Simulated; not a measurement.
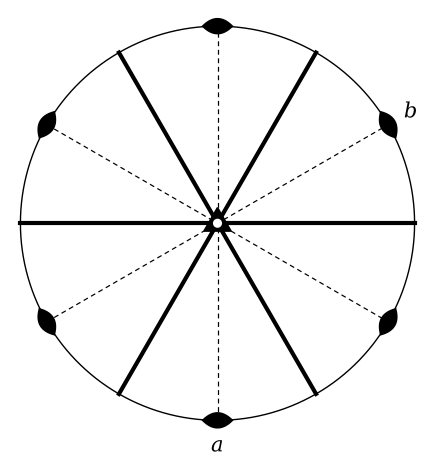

Stereographic projection: heavy lines are mirror planes (a heavy rim: a mirror in the plane of the page); lens, triangle, square and hexagon are 2-, 3-, 4- and 6-fold axes, a lens in an open square is −4, a triangle in an open hexagon −6; thin dashed diameters join the ends of axes that lie in the page; a small open circle marks inversion. The c axis points at the viewer. Computed from the symmetry operations of a computed or model structure of composition SnO2, which need not be its known form.

### Which point group is this?

-3m (D3d), order 12, trigonal system: one threefold axis, three twofold axes, three mirror planes, an inversion centre.

### Which physical properties does it allow?

It is centrosymmetric, so neither piezoelectric nor pyroelectric; it is not chiral.

Time and hardware: the PBE+D3(BJ) cell relaxation behind this (3 atoms in its input) took 16 s on one thread (processor not recorded). The program was a development build.
